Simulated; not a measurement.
System: ZrTiN₂, space group R-3m (No. 166), 4 atoms in the primitive cell.

```xyz
4
Lattice="1.5739 0.9087 5.1182 -1.5739 0.9087 5.1182 0.0000 -1.8174 5.1182" Properties=species:S:1:pos:R:3 pbc="T T T"
Zr    0.0000    0.0000    7.6772
Ti    0.0000    0.0000    0.0000
N     0.0000    0.0000    3.9357
N     0.0000    0.0000   11.4187
```

r2SCAN, all-electron LAPW, no spin polarisation, no spin-orbit coupling, 10×10×10 k mesh, Fermi-Dirac smearing of 0.05 eV.

What does the calculation give for the electronic structure? The path is Γ–L–B1.

A metal: 3 bands cross the Fermi level along this path. Bands cross the Fermi level on every line of the path. At L the nearest levels lie 0.35 eV below and 1.62 eV above the Fermi level.

The cell is at −5 GPa in this functional. The cell comes from a database of computed structures, and whether it is the stable form of this composition wasn't checked. Bands are joined in order of energy, so crossings between the computed points show as kinks or gaps. In reduced coordinates of the cell that was run, L is (0.5, 0, 0) and B1 is (0.5, 0.188, −0.188).

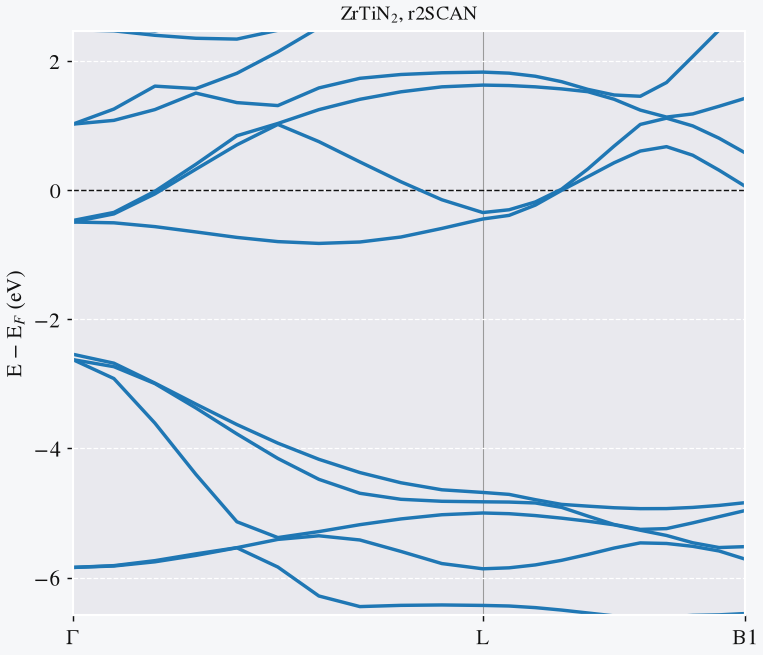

Band structure. Energies are counted from the Fermi level.

Cost: the r2SCAN band structure behind this (4 atoms in its input) took 48 s on 2 threads of AMD EPYC 7R43 (Zen 3), with a peak memory of 0.83 GiB. Launch command: `dft run input.yaml --threads 2 --pin off --max-ram 8192MiB --backend cpu --events-out ev --progress --plain --runs-dir out`. The host was shared, so the time is rough. The program was a development build.
